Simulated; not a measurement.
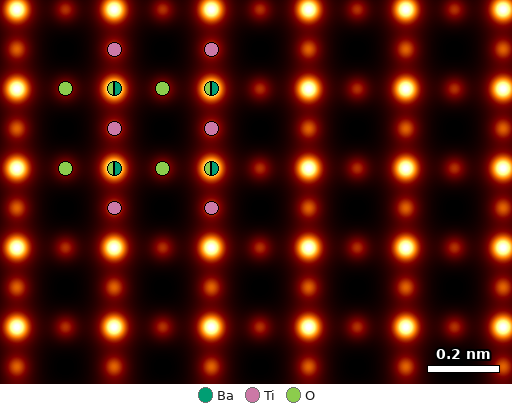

Projected-potential map of BaTiO₃ (Pm-3m, No. 221) along [211]. Computed as the sum of neutral-atom potentials (tabulated electron scattering factors, B = 0.8 Å²) projected along the beam and smoothed by 0.25 Å; brighter is more positive. Model: the end point of a relaxation (final pressure about 5 GPa) with the program, DFT, PAW plane waves, r2scan.

Coloured dots in one corner mark the columns of the model.

Interpret the image.

The columns repeat on a rectangular net of 2.29 × 2.80 Å (plane group p2mm). The brightest columns hold 1 Ba + 1 O per repeat; in falling brightness follow 1 Ti (about 45 %), 2 O (about 35 %). Brightness is counted from the darkest point of the image. The closest visible columns (Ba + O and Ti) are 1.14 Å apart in projection. Along the beam the structure repeats every 9.70 Å (by the cell; the image doesn't show it).

```csv
column,atoms along the beam per repeat,peak brightness
Ba + O,"1 Ba, 1 O",100 %
Ti,1 Ti,45 %
O,2 O,35 %
```

Cost: the run behind this (10 atoms in its input) took 1.7 min of wall time on 2 threads of Arm Neoverse V1, with a peak memory of 0.81 GiB. Command: `dft run input.yaml --threads 2 --pin off --max-ram 4096MiB --backend cpu --events-out ev --progress --plain --runs-dir out`. The host was shared, and the program was a development build.
